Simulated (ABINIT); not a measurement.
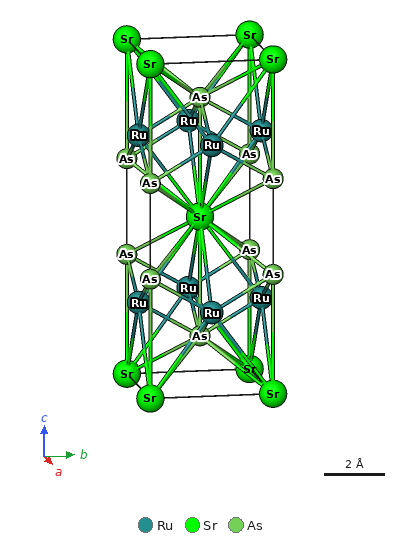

*The input geometry (ball-and-stick view of the cell 2 times as large as that of the calculation, set on its symmetry axes, seen slightly off an axis). An atom can appear more than once, as a periodic image.*

**Positron calculation, with input and output: SrRu$_{2}$As$_{2}$ (part 1 of 2)**

System: SrRu$_{2}$As$_{2}$ (I4/mmm, 5 atoms in the cell).
Method: Kohn-Sham DFT of a periodic cell, PBEsol, JTH PAW PBE v2.0, no spin polarisation (ABINIT 10.8.3).

The structure derives from a Materials Project entry.

### The input
```
ndtset 2

pp_dirpath "./"
pseudos "Ru.GGA_PBE-JTH.xml, Sr.GGA_PBE-JTH.xml, As.GGA_PBE-JTH.xml"

acell 3*1.0
rprim
    -3.9446237530     3.9446237530    10.7723505156
     3.9446237530    -3.9446237530    10.7723505156
     3.9446237530     3.9446237530   -10.7723505156
ntypat 3
znucl 44 38 33
natom 5
typat 1 1 2 3 3
xred
            3/4            1/4            1/2
            1/4            3/4            1/2
            0.0            0.0            0.0
   0.3567779800   0.3567779800            0.0
   0.6432220200   0.6432220200            0.0

ecut 15.0
pawecutdg 30.0

ixc -116133

nstep 80

iomode 3
prteig 0
prtebands 0
prtwf 0

kptopt1 1
ngkpt1 6 6 6
nshiftk1 1
shiftk1 0.0 0.0 0.0
nband1 44
occopt1 4
tsmear1 0.1 eV
tolvrs1 1.0e-10
prtden1 1

positron2 1
ixcpositron2 11
getden2 1
kptopt2 0
nkpt2 1
kpt2 0.0 0.0 0.0
nband2 1
occopt2 2
occ2 1.0
posocc2 1.0
toldfe2 1.0e-7
nline2 10
nnsclo2 2
optforces2 0
optstress2 0
prtden2 0
```

Machine: 1 thread of Arm Neoverse V1, 24 GiB of memory available, shared host.

Run as:
```bash
abinit run.abi > log 2>&1
```

### The program's output
```
.Version 10.8.3 of ABINIT
 DATASET    1 : space group I4/m m m (#139); Bravais tI (body-center tetrag.)
================================================================================
 Values of the parameters that define the memory need for DATASET  1.
     intxc =       0    ionmov =       0      iscf =      17    lmnmax =      18
     lnmax =       6     mgfft =      45  mpssoang =       3    mqgrid =    3001
     natom =       5  nloc_mem =       2    nspden =       1   nspinor =       1
    nsppol =       1      nsym =      16    n1xccc =       1    ntypat =       3
    occopt =       4   xclevel =       2
       mpw =        1876          nfft =       91125          nkpt =          30
 PAW method is used; the additional fine FFT grid is defined by:
   mgfftf=        60    nfftf =    216000
================================================================================
================================================================================

 DATASET    2 : space group I4/m m m (#139); Bravais tI (body-center tetrag.)
================================================================================
 Values of the parameters that define the memory need for DATASET  2.
     intxc =       0    ionmov =       0      iscf =      17    lmnmax =      18
     lnmax =       6     mgfft =      45  mpssoang =       3    mqgrid =    3001
     natom =       5  nloc_mem =       2    nspden =       1   nspinor =       1
    nsppol =       1      nsym =      16    n1xccc =       1    ntypat =       3
    occopt =       2   xclevel =       2
       mpw =         920          nfft =       91125          nkpt =           1
 PAW method is used; the additional fine FFT grid is defined by:
   mgfftf=        60    nfftf =    216000
================================================================================
================================================================================

--------------------------------------------------------------------------------
------------- Echo of variables that govern the present computation ------------
--------------------------------------------------------------------------------
 -outvars: echo values of preprocessed input variables --------
            acell      1.0000000000E+00  1.0000000000E+00  1.0000000000E+00 Bohr
              amu      1.01070000E+02  8.76200000E+01  7.49215900E+01
             ecut      1.50000000E+01 Hartree
           getden1          0
           getden2          1
              ixc     -116133
      ixcpositron1          1
      ixcpositron2         11
           jdtset        1    2
           kptopt1          1
           kptopt2          0
         kptrlatt        6    0    0      0    6    0      0    0    6
          kptrlen1     4.73354850E+01
          kptrlen2     3.00000000E+01
            natom           5
            nband1         44
            nband2          1
           ndtset           2
            ngfft          45      45      45
          ngfftdg          60      60      60
             nkpt1         30
             nkpt2          1
            nline1          4
            nline2         10
           nnsclo1          0
           nnsclo2          2
            nstep          80
             nsym          16
           ntypat           3
           occopt1          4
           occopt2          2
        optforces1          2
        optforces2          0
        optstress1          1
        optstress2          0
        pawecutdg      3.00000000E+01 Hartree
         positron1          0
         positron2          1
           prtden1          1
           prtden2          0
        prtebands           0
           prteig           0
            prtwf           0
            rprim     -3.9446237530E+00  3.9446237530E+00  1.0772350516E+01
                       3.9446237530E+00 -3.9446237530E+00  1.0772350516E+01
                       3.9446237530E+00  3.9446237530E+00 -1.0772350516E+01
           shiftk1     0.00000000E+00  0.00000000E+00  0.00000000E+00
           shiftk2     5.00000000E-01  5.00000000E-01  5.00000000E-01
          spgroup         139
           toldfe1     0.00000000E+00 Hartree
           toldfe2     1.00000000E-07 Hartree
           tolvrs1     1.00000000E-10
           tolvrs2     0.00000000E+00
           tsmear1     3.67493222E-03 Hartree
           tsmear2     1.00000000E-02 Hartree
            typat      1  1  2  3  3
           useylm           1
           xangst      1.1750094465E-16  2.0874049943E+00  2.8502411984E+00
                       2.0874049943E+00  1.1750094465E-16  2.8502411984E+00
                       0.0000000000E+00  0.0000000000E+00  0.0000000000E+00
                      -5.0425268294E-17  2.8082039043E-17  4.0676131891E+00
                      -9.5134807256E-17  5.4853013374E-17  7.3333516045E+00
            xcart      2.2204460493E-16  3.9446237530E+00  5.3861752578E+00
                       3.9446237530E+00  2.2204460493E-16  5.3861752578E+00
                       0.0000000000E+00  0.0000000000E+00  0.0000000000E+00
                      -9.5289946901E-17  5.3067362849E-17  7.6866749136E+00
                      -1.7977873075E-16  1.0365717246E-16  1.3858026118E+01
             xred      7.5000000000E-01  2.5000000000E-01  5.0000000000E-01
                       2.5000000000E-01  7.5000000000E-01  5.0000000000E-01
                       0.0000000000E+00  0.0000000000E+00  0.0000000000E+00
                       3.5677798000E-01  3.5677798000E-01 -5.3519152517E-18
                       6.4322202000E-01  6.4322202000E-01 -9.6487729962E-18
            znucl       44.00000   38.00000   33.00000

================================================================================

 chkinp: Checking input parameters for consistency, jdtset=   1.

 chkinp: Checking input parameters for consistency, jdtset=   2.

================================================================================
== DATASET  1 ==================================================================

--- !DatasetInfo
iteration_state: {dtset: 1, }
dimensions: {natom: 5, nkpt: 30, mband: 44, nsppol: 1, nspinor: 1, nspden: 1, mpw: 1876, }
cutoff_energies: {ecut:  15.0, pawecutdg:  30.0, }
electrons: {nelect:   7.20000000E+01, charge:   0.00000000E+00, occopt:   4.00000000E+00, tsmear:   3.67493222E-03, }
meta: {optdriver: 0, ionmov: 0, optcell: 0, iscf: 17, paral_kgb: 0, }
...

 Real(R)+Recip(G) space primitive vectors, cartesian coordinates (Bohr,Bohr^-1):
 R(1)= -3.9446238  3.9446238 10.7723505  G(1)=  0.0000000  0.1267548  0.0464151
 R(2)=  3.9446238 -3.9446238 10.7723505  G(2)=  0.1267548  0.0000000  0.0464151
 R(3)=  3.9446238  3.9446238-10.7723505  G(3)=  0.1267548  0.1267548  0.0000000
 Unit cell volume ucvol=  6.7047353E+02 bohr^3
 Angles (23,13,12)=  1.42048719E+02  1.42048719E+02  5.47554202E+01 degrees

 Coarse grid specifications (used for wave-functions):

 getcut: wavevector=  0.0000  0.0000  0.0000  ngfft=  45  45  45
         ecut(hartree)=     15.000   => boxcut(ratio)=   2.08193

 Fine grid specifications (used for densities):

 getcut: wavevector=  0.0000  0.0000  0.0000  ngfft=  60  60  60
         ecut(hartree)=     30.000   => boxcut(ratio)=   2.00676

--- Pseudopotential description ------------------------------------------------
- pspini: atom type   1  psp file is ./Ru.GGA_PBE-JTH.xml
 Pseudopotential format is: paw10
 basis_size (lnmax)=  6 (lmn_size= 18), orbitals=   0   0   1   1   2   2
 Spheres core radius: rc_sph= 2.21046734
 Shapefunction is SIN type: shapef(r)=[sin(pi*r/rshp)/(pi*r/rshp)]**2
 Radius for shape functions =  2.00219127
 Compensation charge density is not taken into account in XC energy/potential

- pspini: atom type   2  psp file is ./Sr.GGA_PBE-JTH.xml
 Pseudopotential format is: paw10
 basis_size (lnmax)=  6 (lmn_size= 18), orbitals=   0   0   1   1   2   2
 Spheres core radius: rc_sph= 2.20669967
 Shapefunction is SIN type: shapef(r)=[sin(pi*r/rshp)/(pi*r/rshp)]**2
 Radius for shape functions =  1.70850426
 Compensation charge density is not taken into account in XC energy/potential

- pspini: atom type   3  psp file is ./As.GGA_PBE-JTH.xml
 Pseudopotential format is: paw10
 basis_size (lnmax)=  6 (lmn_size= 18), orbitals=   0   0   1   1   2   2
 Spheres core radius: rc_sph= 2.10391912
 Shapefunction is BESSEL type: shapef(r,l)=aa(1,l)*jl(q(1,l)*r)+aa(2,l)*jl(q(2,l)*r)
 Radius for shape functions =  1.70360438
 Compensation charge density is not taken into account in XC energy/potential

   9.68454617E+03                                ecore*ucvol(ha*bohr**3)
--------------------------------------------------------------------------------

================================================================================

--- !BeginCycle
iteration_state: {dtset: 1, }
solver: {iscf: 17, nstep: 80, nline: 4, wfoptalg: 10, }
tolerances: {tolvrs: 1.00E-10, }
...

     iter   Etot(hartree)      deltaE(h)  residm     nres2
 ETOT  1  -446.94105123111    -4.469E+02 1.816E+00 2.421E+01
 ETOT  2  -450.28465099866    -3.344E+00 5.720E-02 1.727E+01
 ETOT  3  -450.22290967033     6.174E-02 5.052E-02 3.787E+00
 ETOT  4  -450.21977776105     3.132E-03 1.491E-02 1.796E+00
 ETOT  5  -450.20825806514     1.152E-02 9.944E-03 3.641E-01
 ETOT  6  -450.20704934965     1.209E-03 1.001E-02 7.590E-02
 ETOT  7  -450.20693328652     1.161E-04 6.142E-03 6.675E-03
 ETOT  8  -450.20692833203     4.954E-06 7.850E-03 2.299E-04
 ETOT  9  -450.20692946214    -1.130E-06 2.196E-03 1.481E-04
 ETOT 10  -450.20692904017     4.220E-07 2.433E-03 2.616E-06
 ETOT 11  -450.20692906664    -2.647E-08 9.964E-04 7.789E-07
 ETOT 12  -450.20692906681    -1.628E-10 6.199E-04 2.141E-07
 ETOT 13  -450.20692906675     5.440E-11 6.128E-04 9.019E-09
 ETOT 14  -450.20692906672     3.450E-11 7.213E-04 1.711E-09
 ETOT 15  -450.20692906673    -1.006E-11 7.822E-04 6.497E-11

 At SCF step   15       nres2   =  6.50E-11 < tolvrs=  1.00E-10 =>converged.

 Cartesian components of stress tensor (hartree/bohr^3)
  sigma(1 1)=  8.38897203E-05  sigma(3 2)=  0.00000000E+00
  sigma(2 2)=  8.38897203E-05  sigma(3 1)=  0.00000000E+00
  sigma(3 3)=  8.62818216E-05  sigma(2 1)=  0.00000000E+00

--- !ResultsGS
iteration_state: {dtset: 1, }
comment   : Summary of ground state results
lattice_vectors:
- [ -3.9446238,   3.9446238,  10.7723505, ]
- [  3.9446238,  -3.9446238,  10.7723505, ]
- [  3.9446238,   3.9446238, -10.7723505, ]
lattice_lengths: [  12.13110,   12.13110,   12.13110, ]
lattice_angles: [142.049, 142.049,  54.755, ] # degrees, (23, 13, 12)
lattice_volume:   6.7047353E+02
convergence: {deltae: -1.006E-11, res2:  6.497E-11, residm:  7.822E-04, diffor: null, }
etotal    :  -4.50206929E+02
entropy   :   0.00000000E+00
fermie    :   3.16118625E-01
cartesian_stress_tensor: # hartree/bohr^3
- [  8.38897203E-05,   0.00000000E+00,   0.00000000E+00, ]
- [  0.00000000E+00,   8.38897203E-05,   0.00000000E+00, ]
- [  0.00000000E+00,   0.00000000E+00,   8.62818216E-05, ]
pressure_GPa:  -2.4916E+00
xred      :
- [  7.5000E-01,   2.5000E-01,   5.0000E-01, Ru]
- [  2.5000E-01,   7.5000E-01,   5.0000E-01, Ru]
- [  0.0000E+00,   0.0000E+00,   0.0000E+00, Sr]
- [  3.5678E-01,   3.5678E-01,  -5.3519E-18, As]
- [  6.4322E-01,   6.4322E-01,  -9.6488E-18, As]
cartesian_forces: # hartree/bohr
- [  4.59962786E-31,   8.67361738E-20,   6.22456323E-31, ]
- [ -3.39972472E-31,   8.67361738E-20,   3.66150778E-32, ]
- [ -3.99967501E-32,   8.67361738E-20,  -0.00000000E+00, ]
- [  9.15571470E-20,  -2.55387548E-19,   1.95950345E-03, ]
- [ -9.15571470E-20,  -4.82097325E-21,  -1.95950345E-03, ]
force_length_stats: {min:   8.67361738E-20, max:   1.95950345E-03, mean:   7.83801379E-04, }
...

 Integrated electronic density in atomic spheres:
 ------------------------------------------------
 Atom  Sphere_radius  Integrated_density
    1        2.21047         13.79336457
    2        2.21047         13.79336457
    3        2.20670          7.28266562
    4        2.10392         12.75063607
    5        2.10392         12.75063607

================================================================================

 ----iterations are completed or convergence reached----

 Mean square residual over all n,k,spin=   14.690E-07; max=  78.218E-05
 reduced coordinates (array xred) for    5 atoms
       0.750000000000      0.250000000000      0.500000000000
       0.250000000000      0.750000000000      0.500000000000
       0.000000000000      0.000000000000      0.000000000000
       0.356777980000      0.356777980000     -0.000000000000
       0.643222020000      0.643222020000     -0.000000000000
 rms dE/dt=  1.3350E-02; max dE/dt=  2.1108E-02; dE/dt below (all hartree)
    1      -0.000000000000     -0.000000000000      0.000000000000
    2       0.000000000000     -0.000000000000      0.000000000000
    3       0.000000000000      0.000000000000      0.000000000000
    4      -0.021108457982     -0.021108457982      0.021108457982
    5       0.021108457982      0.021108457982     -0.021108457982

 cartesian coordinates (angstrom) at end:
    1      0.00000000000000     2.08740499425814     2.85024119842371
    2      2.08740499425814     0.00000000000000     2.85024119842371
    3      0.00000000000000     0.00000000000000     0.00000000000000
    4     -0.00000000000000     0.00000000000000     4.06761318914557
    5     -0.00000000000000     0.00000000000000     7.33335160454929

 cartesian forces (hartree/bohr) at end:
    1      0.00000000000000     0.00000000000000     0.00000000000000
    2     -0.00000000000000     0.00000000000000     0.00000000000000
    3     -0.00000000000000     0.00000000000000    -0.00000000000000
    4      0.00000000000000    -0.00000000000000     0.00195950344835
    5     -0.00000000000000    -0.00000000000000    -0.00195950344835
 frms,max,avg= 7.1550949E-04 1.9595034E-03   0.000E+00  0.000E+00  0.000E+00 h/b
```

Cost: the ABINIT run behind this (5 atoms in its input) took 3.8 min on one thread of Arm Neoverse V1. The machine was shared, so the time is rough.
